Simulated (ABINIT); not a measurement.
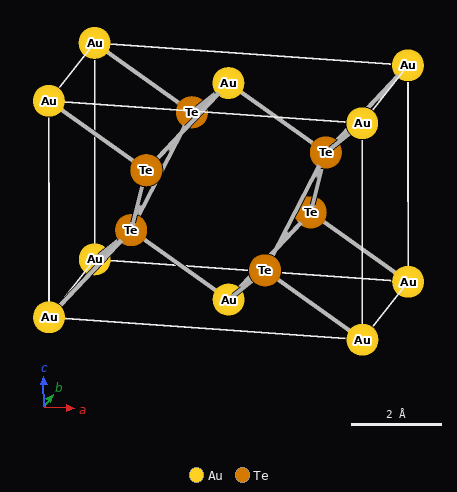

*The structure (ball-and-stick view of the cell 2 times as large as that of the calculation, set on its symmetry axes, seen at an oblique angle). An atom can appear more than once, as a periodic image.*

AuTe2: optical-spectrum calculation (part 1 of 2)

AuTe2 (C2/m, 3 atoms in the cell), computed with Kohn-Sham DFT of a periodic cell, LDA, PseudoDojo NC SR LDA v0.4.1 standard, no spin polarisation (ABINIT 10.8.3).

The structure derives from an entry of the Crystallography Open Database.

## The program's output
```
.Version 10.8.3 of ABINIT
 DATASET    1 : space group C2/m (# 12); Bravais mC (1-face-center monocl.)
================================================================================
 Values of the parameters that define the memory need for DATASET  1.
     intxc =       0    ionmov =       0      iscf =       7    lmnmax =       7
     lnmax =       7     mgfft =      54  mpssoang =       4    mqgrid =    3001
     natom =       3  nloc_mem =       1    nspden =       1   nspinor =       1
    nsppol =       1      nsym =       4    n1xccc =    2501    ntypat =       2
    occopt =       3   xclevel =       1
       mpw =        5421          nfft =      109350          nkpt =         114
================================================================================
================================================================================

 DATASET    2 : space group C2/m (# 12); Bravais mC (1-face-center monocl.)
================================================================================
 Values of the parameters that define the memory need for DATASET  2.
     intxc =       0    ionmov =       0      iscf =      -3    lmnmax =       7
     lnmax =       7     mgfft =      54  mpssoang =       4    mqgrid =    3001
     natom =       3  nloc_mem =       1    nspden =       1   nspinor =       1
    nsppol =       1      nsym =       4    n1xccc =    2501    ntypat =       2
    occopt =       3   xclevel =       1
       mpw =        5421          nfft =      109350          nkpt =         114
================================================================================
================================================================================

 DATASET    3 : space group C2/m (# 12); Bravais mC (1-face-center monocl.)
================================================================================
 Values of the parameters that define the memory need for DATASET  3.
     intxc =       0    ionmov =       0      iscf =       7    lmnmax =       7
     lnmax =       7     mgfft =      54  mpssoang =       4    mqgrid =    3001
     natom =       3  nloc_mem =       1    nspden =       1   nspinor =       1
    nsppol =       1      nsym =       4    n1xccc =    2501    ntypat =       2
    occopt =       3   xclevel =       1
       mpw =        5421          nfft =      109350          nkpt =         114
================================================================================
================================================================================

--------------------------------------------------------------------------------
------------- Echo of variables that govern the present computation ------------
--------------------------------------------------------------------------------
 -outvars: echo values of preprocessed input variables --------
            acell      1.0000000000E+00  1.0000000000E+00  1.0000000000E+00 Bohr
              amu      1.96966540E+02  1.27600000E+02
          chkprim           0
      chksymtnons           0
             ecut      3.50000000E+01 Hartree
           getden1          0
           getden2          1
           getden3          0
           getwfk1          0
           getwfk2          0
           getwfk3          2
             iscf1          7
             iscf2         -3
             iscf3          7
                       outvar_i_n : Printing only first  50 k-points.
              ixc           7
           jdtset        1    2    3
                       outvar_i_n : Printing only first  50 k-points.
         kptrlatt        8    0    0      0    8    0      0    0    6
          kptrlen      5.74888702E+01
            natom           3
            nband1         31
            nband2         36
            nband3         32
           nbdbuf1          0
           nbdbuf2          4
           nbdbuf3          0
           ndtset           3
            ngfft          45      45      54
             nkpt         114
            nstep1         80
            nstep2        120
            nstep3         80
             nsym           4
           ntypat           2
                       prtocc : prtvol=0, do not print more k-points.
                       prtocc : prtvol=0, do not print more k-points.
                       prtocc : prtvol=0, do not print more k-points.
           occopt           3
        optdriver1          0
        optdriver2          0
        optdriver3          8
           prtden1          1
           prtden2          0
           prtden3          1
        prtebands           0
           prteig           0
           prtevk1          0
           prtevk2          0
           prtevk3          1
            prtwf1          0
            prtwf2          1
            prtwf3          1
            rprim      6.7980062744E+00 -4.1711924749E+00  0.0000000000E+00
                       6.7980062744E+00  4.1711924749E+00  0.0000000000E+00
                      -6.3546767000E-03  0.0000000000E+00  9.5814762625E+00
          spgroup          12
           tolsym      1.00000000E-06
           tolvrs1     1.00000000E-12
           tolvrs2     0.00000000E+00
           tolvrs3     0.00000000E+00
           tolwfr1     0.00000000E+00
           tolwfr2     1.00000000E-12
           tolwfr3     0.00000000E+00
           tsmear      1.83746611E-03 Hartree
            typat      1  2  2
         wfk_task1          0
         wfk_task2          0
         wfk_task3          7
                       outvars : Printing only first  50 k-points.
           xangst      0.0000000000E+00  0.0000000000E+00  0.0000000000E+00
                       2.2326403851E+00  4.2312604665E-17  3.6083796050E+00
                       4.9586968599E+00 -3.7283785286E-17  1.4619192765E+00
            xcart      0.0000000000E+00  0.0000000000E+00  0.0000000000E+00
                       4.2190788655E+00  7.9959234491E-17  6.8188492117E+00
                       9.3705790066E+00 -7.0456143127E-17  2.7626270508E+00
             xred      0.0000000000E+00  0.0000000000E+00  0.0000000000E+00
                       3.1065000000E-01  3.1065000000E-01  7.1167000000E-01
                       6.8935000000E-01  6.8935000000E-01  2.8833000000E-01
            znucl       79.00000   52.00000

================================================================================

 chkinp: Checking input parameters for consistency, jdtset=   1.

 chkinp: Checking input parameters for consistency, jdtset=   2.

 chkinp: Checking input parameters for consistency, jdtset=   3.

================================================================================
== DATASET  1 ==================================================================

--- !DatasetInfo
iteration_state: {dtset: 1, }
dimensions: {natom: 3, nkpt: 114, mband: 31, nsppol: 1, nspinor: 1, nspden: 1, mpw: 5421, }
cutoff_energies: {ecut:  35.0, pawecutdg:  -1.0, }
electrons: {nelect:   5.10000000E+01, charge:   0.00000000E+00, occopt:   3.00000000E+00, tsmear:   1.83746611E-03, }
meta: {optdriver: 0, ionmov: 0, optcell: 0, iscf: 7, paral_kgb: 0, }
...

 Exchange-correlation functional for the present dataset will be:
  LDA: Perdew-Wang 92 LSD fit to Ceperley-Alder data - ixc=7
  J.P.Perdew and Y.Wang, PRB 45, 13244 (1992)

 Real(R)+Recip(G) space primitive vectors, cartesian coordinates (Bohr,Bohr^-1):
 R(1)=  6.7980063 -4.1711925  0.0000000  G(1)=  0.0735510 -0.1198698  0.0000488
 R(2)=  6.7980063  4.1711925  0.0000000  G(2)=  0.0735510  0.1198698  0.0000488
 R(3)= -0.0063547  0.0000000  9.5814763  G(3)=  0.0000000  0.0000000  0.1043681
 Unit cell volume ucvol=  5.4338071E+02 bohr^3
 Angles (23,13,12)=  9.00323889E+01  9.00323889E+01  6.30657708E+01 degrees

 getcut: wavevector=  0.0000  0.0000  0.0000  ngfft=  45  45  54
         ecut(hartree)=     35.000   => boxcut(ratio)=   2.07150

--- Pseudopotential description ------------------------------------------------
- pspini: atom type   1  psp file is ./Au.upf
  79.00000  19.00000  180309                  znucl, zion, pspdat
12 -1012 3 -1 1324                            pspcod,pspxc,lmax,lloc,mmax
     nproj     2     2     2     1

- pspini: atom type   2  psp file is ./Te.upf
  52.00000  16.00000  180309                  znucl, zion, pspdat
12 -1012 2 -1 1278                            pspcod,pspxc,lmax,lloc,mmax
     nproj     2     2     2     0

   5.33277076E+03                                ecore*ucvol(ha*bohr**3)
--------------------------------------------------------------------------------

================================================================================

--- !BeginCycle
iteration_state: {dtset: 1, }
solver: {iscf: 7, nstep: 80, nline: 4, wfoptalg: 0, }
tolerances: {tolvrs: 1.00E-12, }
...

     iter   Etot(hartree)      deltaE(h)  residm     vres2
 ETOT  1  -356.51853246936    -3.565E+02 1.344E-01 6.642E+02
 ETOT  2  -356.65482030586    -1.363E-01 1.426E-02 1.157E+03
 ETOT  3  -356.81935928132    -1.645E-01 6.387E-03 4.078E+01
 ETOT  4  -356.82326262064    -3.903E-03 2.221E-03 8.757E+00
 ETOT  5  -356.82434567704    -1.083E-03 1.856E-03 6.407E-03
 ETOT  6  -356.82434644895    -7.719E-07 2.299E-03 6.508E-04
 ETOT  7  -356.82434653992    -9.097E-08 3.970E-04 8.918E-06
 ETOT  8  -356.82434654095    -1.030E-09 8.605E-04 3.846E-06
 ETOT  9  -356.82434654135    -4.003E-10 1.977E-04 3.089E-07
 ETOT 10  -356.82434654138    -3.337E-11 5.401E-04 7.016E-09
 ETOT 11  -356.82434654138    -2.501E-12 8.826E-05 2.875E-11
 ETOT 12  -356.82434654139    -6.935E-12 2.249E-04 1.360E-12
 ETOT 13  -356.82434654138     8.129E-12 3.119E-05 1.229E-13

 At SCF step   13       vres2   =  1.23E-13 < tolvrs=  1.00E-12 =>converged.

 Cartesian components of stress tensor (hartree/bohr^3)
  sigma(1 1)=  9.69777532E-05  sigma(3 2)=  0.00000000E+00
  sigma(2 2)=  2.09225648E-04  sigma(3 1)=  3.47652387E-05
  sigma(3 3)=  1.23616189E-04  sigma(2 1)=  0.00000000E+00

--- !ResultsGS
iteration_state: {dtset: 1, }
comment   : Summary of ground state results
lattice_vectors:
- [  6.7980063,  -4.1711925,   0.0000000, ]
- [  6.7980063,   4.1711925,   0.0000000, ]
- [ -0.0063547,   0.0000000,   9.5814763, ]
lattice_lengths: [   7.97570,    7.97570,    9.58148, ]
lattice_angles: [ 90.032,  90.032,  63.066, ] # degrees, (23, 13, 12)
lattice_volume:   5.4338071E+02
convergence: {deltae:  8.129E-12, res2:  1.229E-13, residm:  3.119E-05, diffor: null, }
etotal    :  -3.56824347E+02
entropy   :   0.00000000E+00
fermie    :   2.48091483E-01
cartesian_stress_tensor: # hartree/bohr^3
- [  9.69777532E-05,   0.00000000E+00,   3.47652387E-05, ]
- [  0.00000000E+00,   2.09225648E-04,   0.00000000E+00, ]
- [  3.47652387E-05,   0.00000000E+00,   1.23616189E-04, ]
pressure_GPa:  -4.2152E+00
xred      :
- [  0.0000E+00,   0.0000E+00,   0.0000E+00, Au]
- [  3.1065E-01,   3.1065E-01,   7.1167E-01, Te]
- [  6.8935E-01,   6.8935E-01,   2.8833E-01, Te]
cartesian_forces: # hartree/bohr
- [ -0.00000000E+00,  -0.00000000E+00,  -0.00000000E+00, ]
- [  1.37023360E-03,   8.65559467E-20,   3.31021401E-04, ]
- [ -1.37023360E-03,  -8.65559467E-20,  -3.31021401E-04, ]
force_length_stats: {min:   0.00000000E+00, max:   1.40965076E-03, mean:   9.39767177E-04, }
...

 Integrated electronic density in atomic spheres:
 ------------------------------------------------
 Atom  Sphere_radius  Integrated_density
    1        2.00000         15.55642452
    2        2.00000         11.92028527
    3        2.00000         11.92028527
================================================================================

 ----iterations are completed or convergence reached----

 Mean square residual over all n,k,spin=   46.751E-09; max=  31.187E-06
 reduced coordinates (array xred) for    3 atoms
       0.000000000000      0.000000000000      0.000000000000
       0.310650000000      0.310650000000      0.711670000000
       0.689350000000      0.689350000000      0.288330000000
 rms dE/dt=  6.3864E-03; max dE/dt=  9.3149E-03; dE/dt below (all hartree)
    1       0.000000000000      0.000000000000      0.000000000000
    2      -0.009314856591     -0.009314856591     -0.003162966303
    3       0.009314856591      0.009314856591      0.003162966303

 cartesian coordinates (angstrom) at end:
    1      0.00000000000000     0.00000000000000     0.00000000000000
    2      2.23264038511976     0.00000000000000     3.60837960498522
    3      4.95869685988542    -0.00000000000000     1.46191927649808
```

Cost: the ABINIT run behind this (3 atoms in its input) took 4.6 min of wall time on 4 MPI ranks of Intel Xeon 6975P-C (Granite Rapids). The host was shared with other jobs, which can slow a run.
